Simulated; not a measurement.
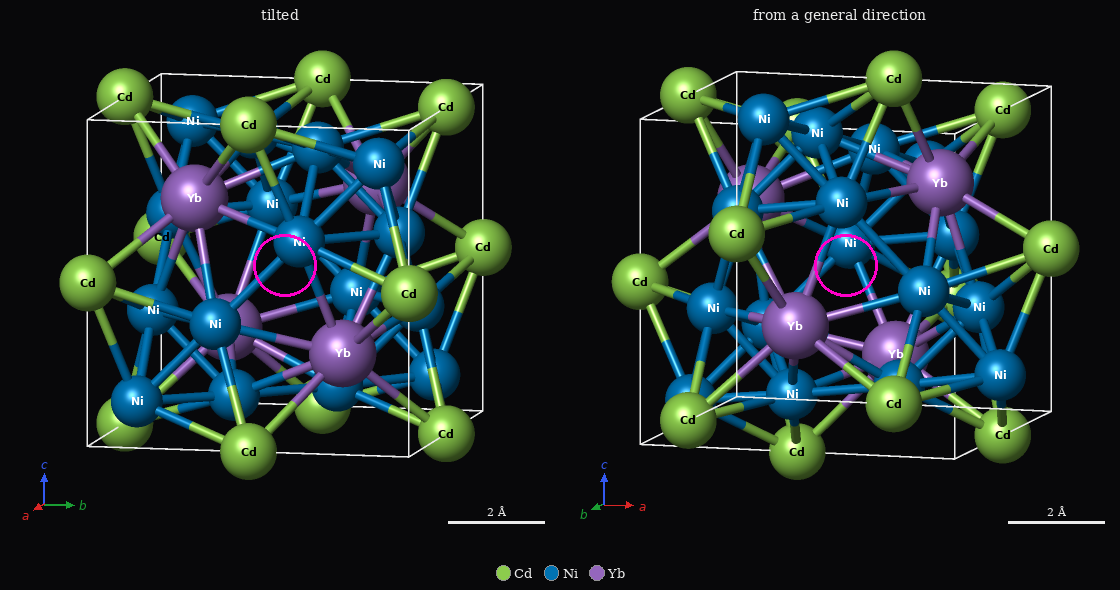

We look at a ball-and-stick model of the crystal slightly off an axis and from a general direction. Atoms at the boundary of the supercell (the box) are drawn once for each face, edge or corner they touch. The host is YbCdNi$_{4}$, in a cell of 24 sites, and the cell is neutral. A ring marks the defect's site.

> Describe the defect.

A cadmium vacancy. Around the empty site lie twelve Ni and four Yb at about 2.7 to 2.9 Å.

The atoms were relaxed in the host's cell with the program, DFT PBEsol, scalar-relativistic, plane waves, PAW.

Time and hardware: the PBEsol relaxation behind this (23 atoms in its input) needed 29 min (wall time) on 8 threads of Arm Neoverse V1, with a peak memory of 9 GiB. The machine was shared with other jobs. The program was a development build.
